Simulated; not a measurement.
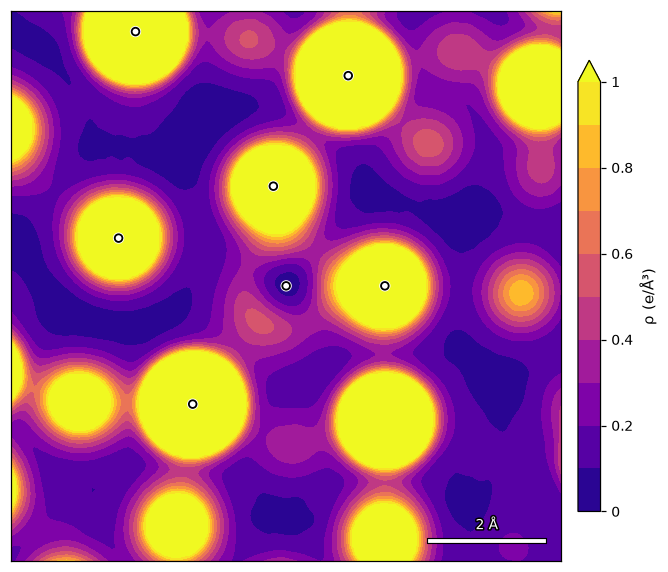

A point defect in HfO2, in a 48-site supercell (relaxed): valence pseudo-density, on a plane through the defect site (centre) and two of its neighbours; periodic copies of the defect may show near the edges. Circles mark nuclei.

Host space group P2_12_12; k mesh 2×2×2, Gaussian smearing of 0.05 eV; spin-polarised. The whole host distorts in the relaxation (its database cell isn't a minimum at this level), so more than the defect changes. The host cell comes from a database of computed structures, not from a measurement. Periodic copies of the defect are only 8.7 Å apart, so its states may overlap. The defect started at one place with small seeded moments; other sites and spin states weren't tried.

All numbers below come from DFT PBE, scalar-relativistic, plane waves, PAW.

Q: Which defect is it: interstitial Si, interstitial H or an oxygen vacancy?

A: Interstitial Si: the cell holds an extra atom off the host sites. Counted by group (filled d shells left out), the cell holds 4 valence electrons more than the perfect one, and no moment.

Run times: 4.9 min (neutral defect) and 27 s (perfect supercell), on 4 threads of Arm Neoverse V1 (shared host).
